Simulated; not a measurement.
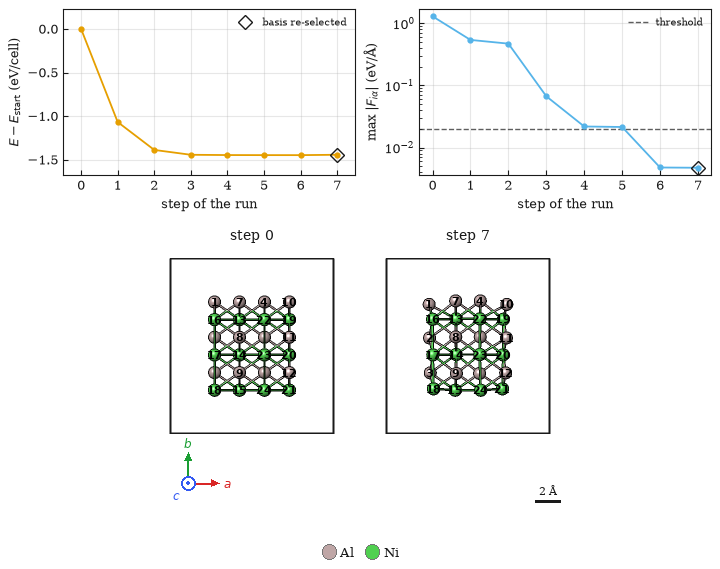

First and last geometry of a relaxation of a wire of composition AlNi, with the history of the run. The picture is a ball-and-stick view of the 2 repeat of the cell, with the vacuum cut short (origin shifted), seen along the c axis.

Case: wire along [1 1 0], 24 atoms a period.

Theory: DFT PBE, scalar-relativistic, plane waves, PAW. (plane-wave cutoff 420 eV; k-point mesh 1 × 1 × 13; occupations gaussian; smearing width 0.05 eV; no spin polarisation; cell relaxed at fixed a, b, alpha, beta, gamma; force threshold 0.02 eV/Å; at most 45 steps)

Question: Read the history and describe the run.

Answer: It converged. The largest moves relative to the centre of the atoms, 0.27 Å, are those of Ni atoms. By element the largest moves are Ni 0.27 Å, Al 0.23 Å. Along the periodic axis the drawn cell goes c 8.183 → 7.854 Å (−4.0 %). Among the contacts that change: Al–Ni 2.505 → 2.261 Å, Ni–Ni 2.893 → 2.657 Å, Al–Ni 2.505 → 2.328 Å, Al–Ni 2.505 → 2.679 Å. Among the angles between lasting bonds that change: Ni–Al–Ni 180.0° → 167.4°, Ni–Al–Ni 180.0° → 168.2°, Al–Ni–Ni 125.3° → 135.3°. The energy falls by 1.443 eV per cell of the calculation in 6 accepted moves (7 points after the start). The largest force component goes from 1.3 to 0.0047 eV/Å. At 1 point the geometry stayed and the basis and grid were re-selected for the new cell (energy shift of 4.4 meV per cell of the calculation at most each time). Cost: 3.3 min on 4 threads of Intel(R) Xeon(R) 6975P-C (Granite Rapids) (shared host), peak memory 3.4 GiB.

Limits of the set-up: an element that often carries a moment was run without spin polarisation.
